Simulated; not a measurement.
Structure data:

Space group Immm (No. 71). a = 3.369 Å, b = 4.382 Å, c = 12.096 Å, α = 90.00°, β = 90.00°, γ = 90.00°
```csv
atom,site,symmetry,x,y,z
Sc,2a,mmm,0.0000,0.0000,0.0000
Sc,4j,mm2,0.5000,0.0000,0.3111
Fe,2c,mmm,0.5000,0.5000,0.0000
C,8l,m..,0.5000,0.8346,0.1252
```

Question: Before looking at a picture, describe the arrangement of atoms.

Answer: Formula: Sc3FeC4. Space group: Immm (No. 71). Lattice: body-centred orthorhombic. The cell has 16 atoms, namely 6 Sc, 2 Fe, 8 C. About every Fe there are four C in a square planar arrangement at 2.11 Å. Around each C lie five Sc, one C and one Fe (2.36 to 2.38 Å to Sc, 1.45 Å to C, 2.11 Å to Fe). Sc takes two kinds of site: 2a with eight C at 2.38 Å; 4j with six C at 2.36 Å. The bonds build a three-dimensional framework.

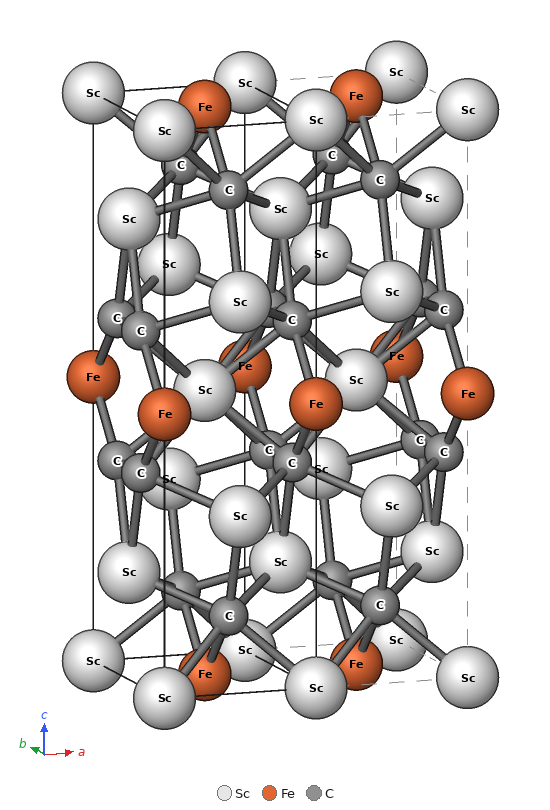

We look at a ball-and-stick model of the crystal slightly off an axis. The drawing covers 2×1×1 cells, and the solid lines enclose one conventional unit cell. Colours: scandium white, iron orange, carbon grey.

It goes back to a measured structure from the Crystallography Open Database. Earlier steps of the study, as a rule a relaxation of our own, may have changed the cell and positions, so they can lie some per cent off the listed ones. It was run through an electronic-structure code as a DFT input.

Run time: the PBE single point behind this (8 atoms in its input) needed 50 s (wall time) on one thread of Arm Neoverse V2, with a peak memory of 0.53 GiB. Command: `dft run input.yaml --threads 1 --pin off --max-ram 2560MiB --backend cpu --events-out ev --progress --plain --runs-dir out`. The host was shared with other jobs. The program was a development build.
